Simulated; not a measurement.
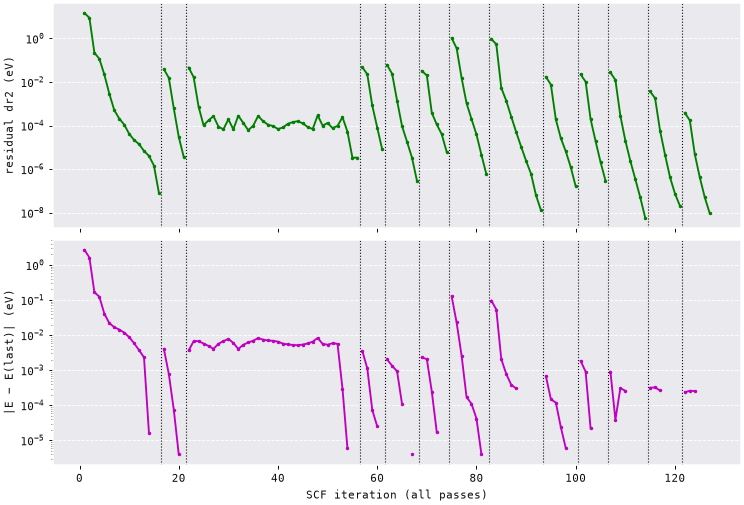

The plot shows the SCF iterations of a calculation: density residual dr2, distance of the Harris–Foulkes energy from its last value in each pass. Each stretch between dotted lines is the SCF of one geometry step of a relaxation. Energy differences below 3 × 10⁻⁶ eV aren't drawn. dr2 is the charge part; the magnetisation has a residual of its own.

Si25Ge24 (defect cell, 49 atoms in the cell, total charge +1); the program, DFT PBE, scalar-relativistic, plane waves, PAW; cutoff 420 eV, 2×2×2 k-mesh, Gaussian smearing of 0.02 eV, collinear spins.

Question: Did the calculation converge?

Answer: The run converged; it took 127 iterations in all. There are 13 passes, of 5 to 35 iterations. In pass 3 (steps counted along the axis), the residual lingers near 1.1 × 10⁻⁴ from about step 35 to 47 before it falls again. After iteration 52 the program gave up density mixing and went on by direct minimisation of the free energy. The program keeps the magnetisation out of the quasi-Newton mixer until iteration 12 and then restarts the mixer with it. The state reached needn't be the lowest one. The relaxation met its thresholds.
